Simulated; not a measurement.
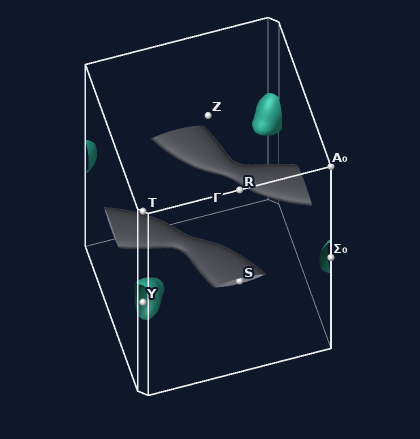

A computed Fermi surface in the first Brillouin zone. Each colour is one band. The brighter face of a sheet looks towards empty states.

Question: Which lattice has this zone with these labels?

Answer: Base-centred orthorhombic.

Question: What do the sheets look like?

Answer: The grey sheet: one open hole tube parallel to Γ–Σ₀.
The teal sheet: one electron pocket centred at Y (0.46 % of the zone), only 30 meV deep.
A pocket cut by a face of the zone is counted once with the part on the opposite face.
The shape of the surface of all these bands changes its kind within 0.06 eV of this level, so small parts may appear, vanish, join or separate.

The surface was computed for LiMnF4 (space group Cmmm, No. 65); other compounds with the same structure and electron count can look alike.

Method: DFT LDA, scalar-relativistic, plane waves, PAW; levels and slopes on a dense k mesh at the converged density. Collinear spin polarisation. The levels come from a k mesh of 16×16×24 points. Unrelaxed database geometry (residual pressure −5 GPa, largest force 0.4 eV/Å). The cell comes from a database of computed structures, not from a measurement.

No Hubbard term was used, so a compound that is really a magnetic or Mott insulator can come out metallic. The run ends with a net moment of 4.0 μB a cell, the order reached from its starting moments, not necessarily the lowest. The Fermi level moves by 0.035 eV between the self-consistent and the finer mesh, more than the depth of the shallowest pocket, which is therefore unsettled, and so is the density of states. Necks and pockets thinner than about two mesh steps aren't resolved, so separate pockets may in truth be joined.

Timing: the run behind this (6 atoms in its input) needed 3.3 min (wall time) on 2 threads of Arm Neoverse N1, with a peak memory of 1.5 GiB. Command: `dft run input.yaml --threads 2 --pin off --max-ram 5120MiB --backend cpu --events-out ev --progress --plain --runs-dir out`. The host was shared with other jobs. The program was a development build.
